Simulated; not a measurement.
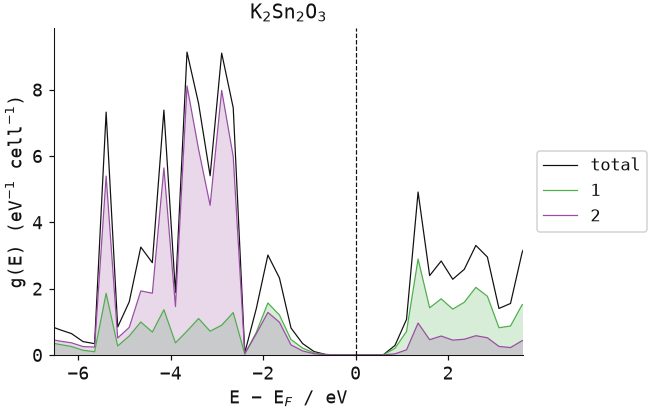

Density of states. Energies are counted from the Fermi level. The partial curves are projected on Löwdin-orthogonalised atomic shells.

The material is K2Sn2O3, space group R-3m (No. 166), 7 atoms in the cell, a database entry, rescaled.

Method: DFT with PBE, PAW plane waves, no spin polarisation, 5×5×5 k mesh, 420 eV cutoff.

Q: The numbered curves are projections. Which is which? The candidates: O, Sn.

A: 1 is Sn; 2 is O.

Q: Is there a gap at the Fermi level, and how wide?

A: There is a gap; over the k points computed it is 1.16 eV.

The atoms aren't at rest in this cell (largest force 0.5 eV/Å), so the relaxed material can differ.

Run time: the run behind this (7 atoms in its input) took 63 s (wall time) on one thread (processor not recorded). The program was a development build.
